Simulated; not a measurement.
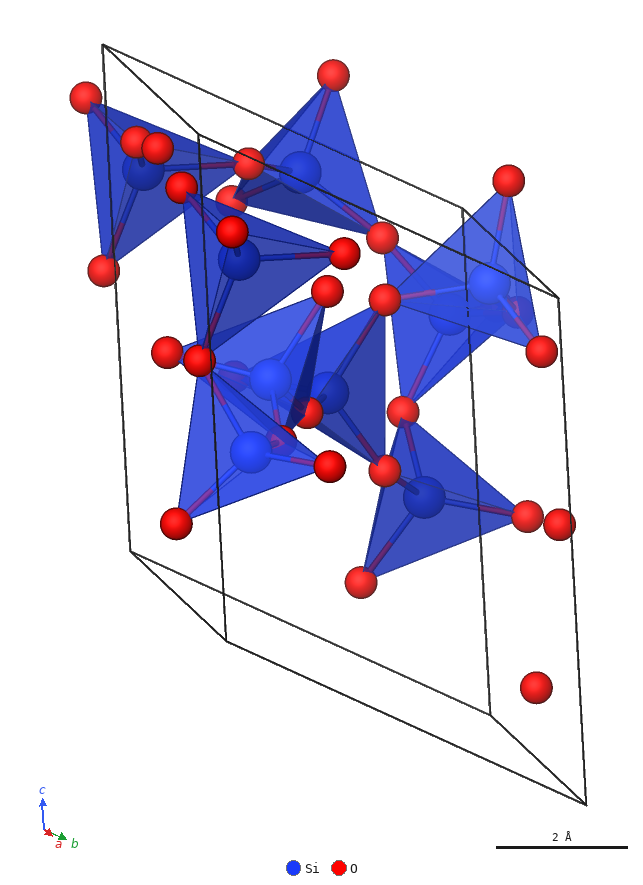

The crystal in a polyhedral representation, seen slightly off an axis. The lines enclose the simulation cell; boundary atoms appear with their images. Some neighbours outside the box are added.

The program read this input:
```yaml
crystal:
  lattice:
    - [-4.6668840051, 4.6668840051, 4.207095783]
    - [4.6668840051, -4.6668840051, 4.207095783]
    - [4.6668840051, 4.6668840051, -4.207095783]
  atoms:
    - { symbol: Si, position: [0.9419276147, 0.1150887368, 0.3992282758] }
    - { symbol: Si, position: [0.0959406507, 0.517260938, 0.93145066] }
    - { symbol: Si, position: [0.3091341411, 0.7650246579, 0.4083487591] }
    - { symbol: Si, position: [0.6676230036, 0.2525619722, 0.5385318574] }
    - { symbol: Si, position: [0.0429906022, 0.0847650077, 0.7879432969] }
    - { symbol: Si, position: [0.6889655107, 0.8854295988, 0.9367535239] }
    - { symbol: Si, position: [0.4212907321, 0.4774290807, 0.5413503586] }
    - { symbol: Si, position: [0.3022620826, 0.8675974804, 0.8013958142] }
    - { symbol: O, position: [0.4895397404, 0.0092166907, 0.4813930992] }
    - { symbol: O, position: [0.129484057, 0.6180401804, 0.1609164071] }
    - { symbol: O, position: [0.8097838665, 0.2355652808, 0.4364578934] }
    - { symbol: O, position: [0.8713892777, 0.9764547752, 0.8637743023] }
    - { symbol: O, position: [0.7954516361, 0.9286927959, 0.1718723181] }
    - { symbol: O, position: [0.8355755064, 0.3847654485, 0.7850715131] }
    - { symbol: O, position: [0.5454603801, 0.6226262118, 0.7936260104] }
    - { symbol: O, position: [0.2235388999, 0.0227145831, 0.8538012943] }
    - { symbol: O, position: [0.1719597555, 0.3515702499, 0.908476013] }
    - { symbol: O, position: [0.2415327252, 0.7037795086, 0.8883700711] }
    - { symbol: O, position: [0.4209675232, 0.6277326127, 0.4360041158] }
    - { symbol: O, position: [0.1916686972, 0.7482024389, 0.5501749407] }
    - { symbol: O, position: [0.1858034663, 0.2739724683, 0.4655660012] }
    - { symbol: O, position: [0.9138335935, 0.9895126748, 0.5342196521] }
    - { symbol: O, position: [0.5620691064, 0.3788284151, 0.4952862672] }
    - { symbol: O, position: [0.5588392735, 0.9950793958, 0.8921478036] }
basis:
  ecutwfc: 420
kpoints:
  mp_grid: { grid: [4, 4, 4] }
hamiltonian:
  xc: pbe
scf:
  occupations: { method: fermi_dirac, width: 0.0259 }
output:
  forces: true
  stress: true
  eigenvalues: true
  populations: true
```
Run as:
```sh
dft run input.yaml --threads 4 --pin off --max-ram 9216MiB --backend cpu --events-out ev --progress --plain --runs-dir out
```

Level of theory and settings: unnamed code, DFT PBE, scalar-relativistic, plane waves, PAW, a 420 eV plane-wave basis, a 4×4×4 k-point grid, Fermi-Dirac smearing of 0.026 eV, no spin polarisation.

Question: Metal or not?

Answer: An insulator at this level, with a gap of 5.37 eV on the k-mesh (the true edges may lie between mesh points, so the gap can be somewhat smaller).

Question: What pressure does the calculation give for this cell?

Answer: The computed pressure is -0.6 GPa (stretched: it would shrink). The stress isn't hydrostatic: its largest component is 1.7 GPa in size.

The cell started as a structure listed in the Materials Project. Later steps of the study changed the cell or its atoms. It was run through an electronic-structure code as a DFT input.

At this level of theory the run's own cell isn't at rest (forces up to 3.3 eV/Å), so its distances can differ from those at equilibrium, the more so the softer the solid.

The PBE single point behind this (24 atoms in its input) took 28 s (wall time) on 4 threads of Intel Xeon at 2.6 GHz (Ice Lake), with a peak memory of 1.5 GiB. The host was shared with other jobs. The program was a development build.
